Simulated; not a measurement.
Take the following structure.

Space group P-3m1 (No. 164). a = 3.320 Å, b = 3.320 Å, c = 23.302 Å, α = 90.00°, β = 90.00°, γ = 120.00°
```csv
atom,site,symmetry,x,y,z
Mo,2d,3m.,0.6667,0.3333,0.6621
Se,2d,3m.,0.3333,0.6667,0.7337
Se,2d,3m.,0.6667,0.3333,0.4095
```

**What crystal do these data define?**

The structure is one of MoSe$_{2}$. With Z = 2, the cell contains 2 Mo, 4 Se. Each Mo is bonded to six Se in a trigonal prismatic arrangement at 2.54 Å. Se is linked to three Mo in a trigonal pyramidal arrangement at 2.54 Å. Some metal-metal contacts may not be counted. The contacts within bonding distance build MoSe2 layers parallel to (001).

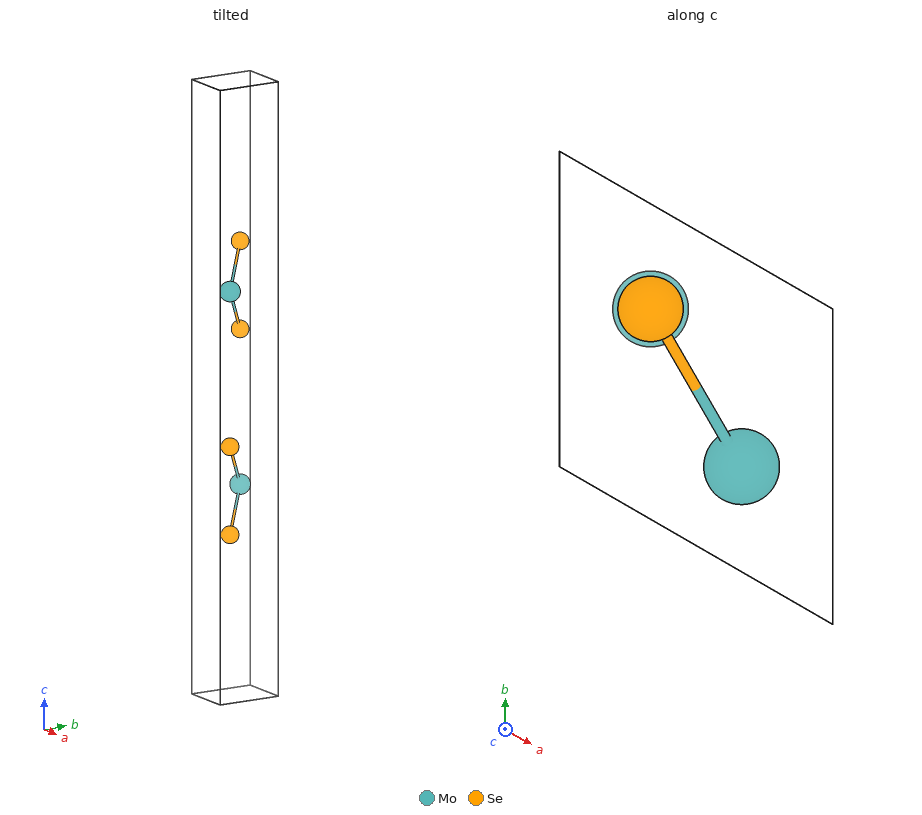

View slightly off an axis and along the c axis, drawn as a ball-and-stick model. Atoms at the boundary of the simulation cell (the box) are drawn once for each face, edge or corner they touch.

Starting structure: a structure listed in the Materials Project. Earlier steps of the study may have refined or changed the cell and positions. It was set up as input for a calculation with the program.

The PBE single point behind this (6 atoms in its input) was stopped at its time limit after 63 s of wall time on one thread of Intel Xeon 6975P-C (Granite Rapids), with a peak memory of 1.2 GiB. The host was shared with other jobs. The program was a development build.
